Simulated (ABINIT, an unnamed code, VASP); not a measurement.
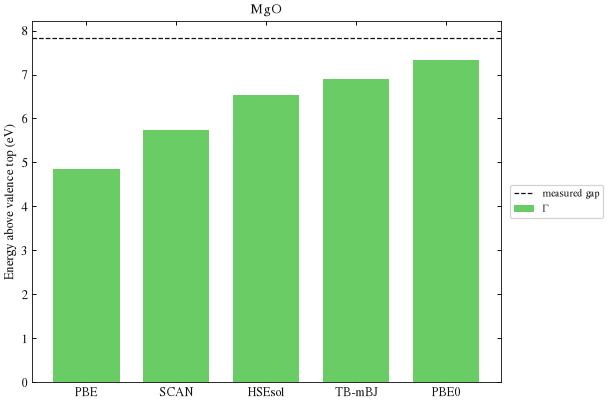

Lowest conduction level at Γ, counted from the valence-band top at Γ, by several methods on one cell of rocksalt MgO, space group Fm-3m, 2 atoms in the primitive cell; cubic a = 4.194 Å. All runs are without spin-orbit coupling and carry no moments. The cell is at 7 GPa in PBE. The dashed line is the measured gap, 7.83 eV (arXiv:0908.1581).

| method | program | Γ (eV) |
| --- | --- | --- |
| PBE | unnamed-code LAPW | 4.86 |
| SCAN | ABINIT | 5.74 |
| HSEsol | unnamed code | 6.54 |
| TB-mBJ | VASP | 6.90 |
| PBE0 | VASP | 7.32 |

### Estimate the G0W0@PBE values. It was run as: PBE, VASP PAW PBE potentials, release 64 (Mg_GW, O_GW), 6×6×6 k mesh, 500 eV cutoff, Gaussian smearing of 0.01 eV (VASP), G0W0 with GW iterations 1, cutoff of the response function 200 eV, frequency points 50 and empty bands 118.

It starts from PBE, whose row gives 4.86 eV at Γ in another program. G0W0@PBE gives 7.53 eV at Γ, which is +2.67 eV from PBE at Γ.

### How far does each method lie from the measured gap?

The misses are −2.97 eV for PBE, −2.09 eV for SCAN, −1.29 eV for HSEsol, −0.93 eV for TB-mBJ, −0.51 eV for PBE0 and −0.30 eV for G0W0@PBE. G0W0@PBE is closest on these settings. The measured value also holds zero-point and thermal shifts, which these runs lack.

### How do the methods rank at Γ?

From low to high: PBE 4.86, SCAN 5.74, HSEsol 6.54, TB-mBJ 6.90, PBE0 7.32, G0W0@PBE 7.53 eV.

Settings. PBE: all-electron LAPW, 11×11×11 k mesh, Gaussian smearing of 0.1 eV (unnamed code). SCAN: JTH PAW PBE v2.0, 11×11×11 k mesh, 762 eV cutoff, Fermi-Dirac smearing of 0.05 eV (ABINIT). HSEsol: unnamed-code PAW, 6×6×6 k mesh, 420 eV cutoff, Fermi-Dirac smearing of 0.05 eV (unnamed code). TB-mBJ: VASP PAW PBE potentials, release 64 (Mg, O), 12×12×12 k mesh, 520 eV cutoff, Gaussian smearing of 0.02 eV (VASP 6.6.1). PBE0: VASP PAW PBE potentials, release 64 (Mg, O), 8×8×8 k mesh, 520 eV cutoff, Gaussian smearing of 0.02 eV (VASP 6.6.1).

These are six of the 41 methods that were run on this cell. The runs come from different programs and meshes, which adds differences of its own. The cell is a database's computed one. SCAN, HSEsol, TB-mBJ and PBE0: the PAW data sets were made with another functional. LDA, GGA and most meta-GGA functionals understate gaps. HSEsol: the k mesh is coarse, so the values aren't converged, least of all with exact exchange. TB-mBJ: this is a model potential built to give gaps, with no total energy. G0W0@PBE: the k mesh is coarse, so the values aren't converged. G0W0@PBE: bands, screening cutoff and mesh are small and nothing is extrapolated, so the quasiparticle values aren't converged. The GW values are at finite bands, cutoffs and mesh, short of the basis limit.

Timing (inputs of 2 atoms): PBE single point in the unnamed code, 6 s on one thread; HSEsol band structure in the unnamed code, 63 s on 2 threads. The times give a sense of scale, and aren't a controlled comparison. The hosts were shared, so the times are rough. The unnamed code was a development build.
